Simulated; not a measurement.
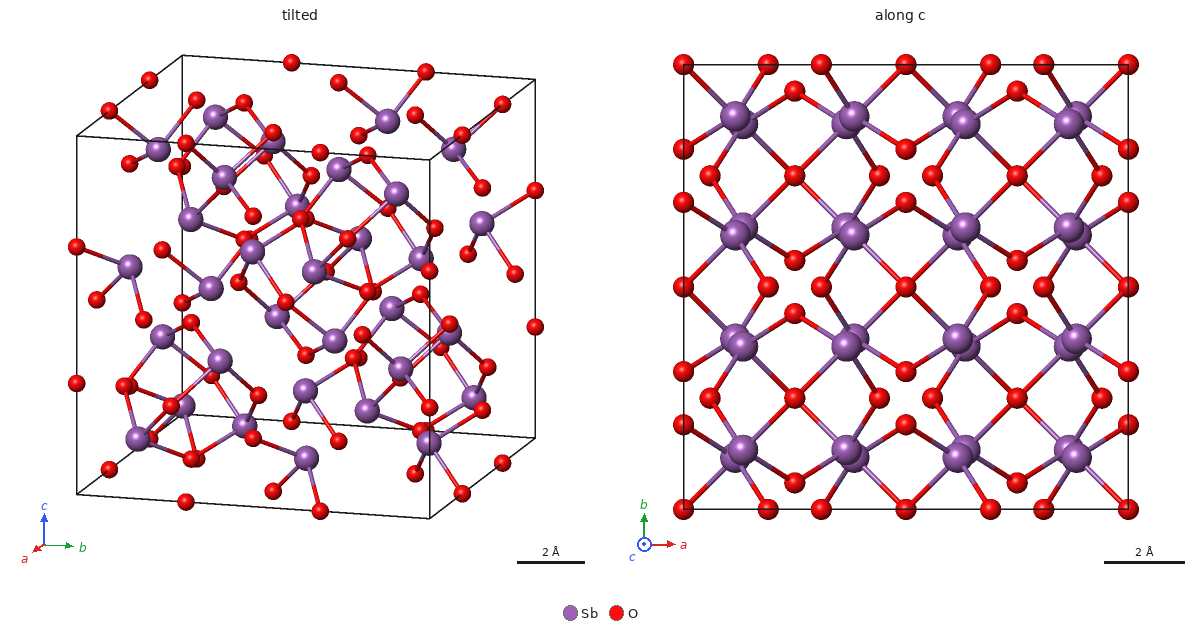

Figure: ball-and-stick view slightly off an axis and along the c axis. The wireframe shows the conventional unit cell.

The composition is Sb₂O₃.

What does the coordination shell of O look like?

Answer. Each O has two Sb in a bent arrangement at about 2.0 Å.

What is the coordination of Sb?

Answer. Three O in a trigonal pyramidal arrangement at about 2.0 Å.

Describe the bonded network.

Answer. The bonds build separate Sb4O6 groups.

The model was built from a structure as deposited in the Crystallography Open Database. The atoms were relaxed in a fixed cell with DFT, PBE, plane-wave PAW, scalar-relativistic.

A run of the calculation behind this (20 atoms in its input) took 42 s on one thread of Arm Neoverse V1. The host was shared with other jobs. The program was a development build.
